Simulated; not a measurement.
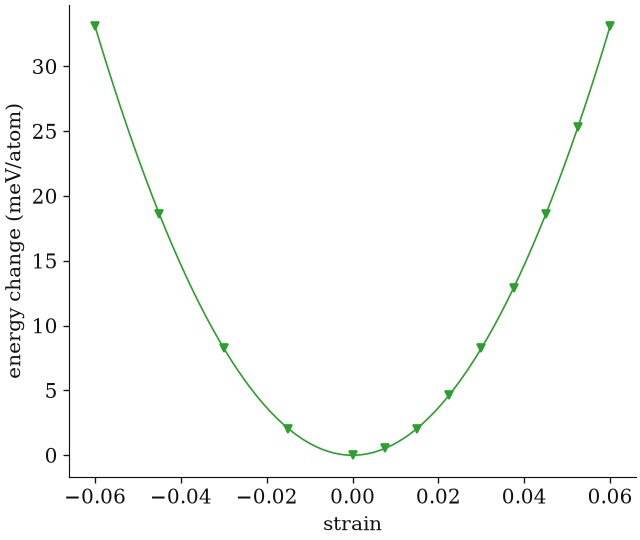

Caption: Energy change against strain for SiC, space group F-43m (No. 216).

The points at strain −0.045, −0.015, 0.03 and 0.06 follow from computed ones by symmetry.

The energy rises on both sides of the starting structure, which is therefore the lowest of these points. The energy change is 33.09 meV/atom at strain −0.0600 and 33.09 meV/atom at 0.0600; the lowest computed point is at strain 0.0000 (0.00 meV/atom), and no other minimum shows. The slope of stress against strain at the start, which at zero pressure is the clamped-ion constant C55, is 284 GPa. The tensile stress at start is 0 GPa.

Calculation: homogeneous strain of a crystal along one Voigt pattern with engineering shear, fractional coordinates fixed, by plane-wave density functional theory with PAW datasets, free energies less that of the undisturbed cell; scalar-relativistic. Level: r2SCAN, no spin polarisation.

wave cutoff 500 eV; k mesh 10×10×10; occupations Gaussian; smearing width 0.05 eV; k shift (0, 0, 0) (mesh steps); start relaxed; strain pattern (0, 0, 0, 0, 1, 0) (xx yy zz yz xz xy with engineering shear).

Structure:
```yaml
crystal:
  lattice:
    - [0.00000, 2.17814, 2.17814]
    - [2.17814, 0.00000, 2.17814]
    - [2.17814, 2.17814, 0.00000]
  atoms:
    - { symbol: Si, position: [0.00000, 0.00000, 0.00000] }
    - { symbol: C, position: [0.75000, 0.75000, 0.75000] }
```

Cost: 9 of the runs behind this (r2SCAN single point; inputs of 2 atoms) took 3.1 to 12 s of wall time each (median 9.4 s), on one thread of Intel Xeon Platinum 8259CL (Skylake/Cascade Lake). Launch command: `dft run input.yaml --threads 1 --pin off --max-ram 2560MiB --backend cpu --events-out ev --progress --plain --runs-dir out`. The hosts were shared with other jobs. The program was a development build.
